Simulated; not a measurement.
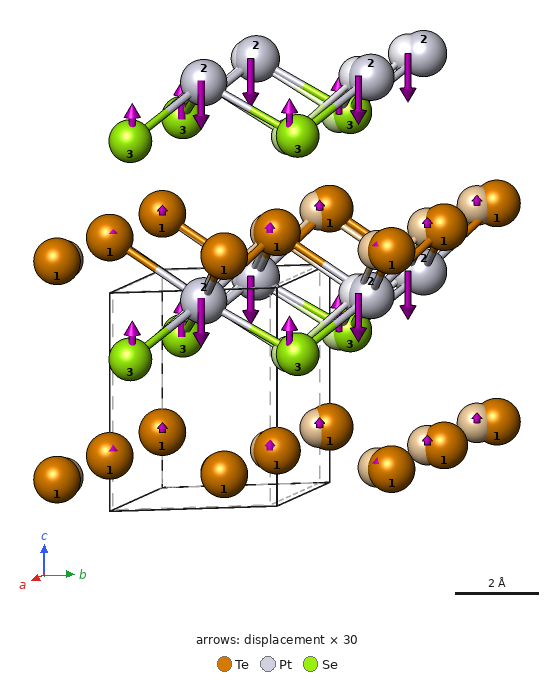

A symmetric starting cell of TePtSe, drawn pale, and a changed version of it, drawn solid. The purple arrows show how the atoms are displaced (without the part that the change of the cell carries along), magnified 30 times. Besides, the cell is strained by +0.4 % along c and +6.4 % across it (volume +13.5 %). The picture is a ball-and-stick view of the cell of the calculation, repeated 2 × 2 × 2 with one cell outlined, seen slightly off an axis.

Theory: DFT PBEsol, scalar-relativistic, plane waves, PAW. Settings: plane-wave cutoff 420 eV; k-point mesh 12 × 12 × 8; occupations gaussian; smearing width 0.1 eV; no spin polarisation.

Describe the displacements and the computed response.

Answer. Atoms are displaced by up to 0.04 Å (root mean square over those that move 0.03 Å) relative to the cell: Pt2 0.04 Å along −c, Se3 0.03 Å along +c, Te1 0.01 Å along +c. No relaxation follows. The starting cell wasn't computed here and needn't be at equilibrium, so pressure and forces aren't due to the change alone. Among the bonded contacts that change: Pt–Te 2.650 → 2.801 Å, Pt–Se 2.589 → 2.684 Å. The space group stays P3m1 (No. 156). The pressure is −12.4 GPa (not all of it need come from the change, since the unchanged cell can be under pressure at this level too). The principal stresses (compression positive) are −8.9 GPa along c and −14.1 GPa across it. The largest force is 1.3 eV/Å, on Te1, along −c. The forces have little in common with the displacements (cosine −0.28).

Timing: the PBEsol single point behind this (3 atoms in its input) took 15 s of wall time on one thread (processor not recorded). The program was a development build.
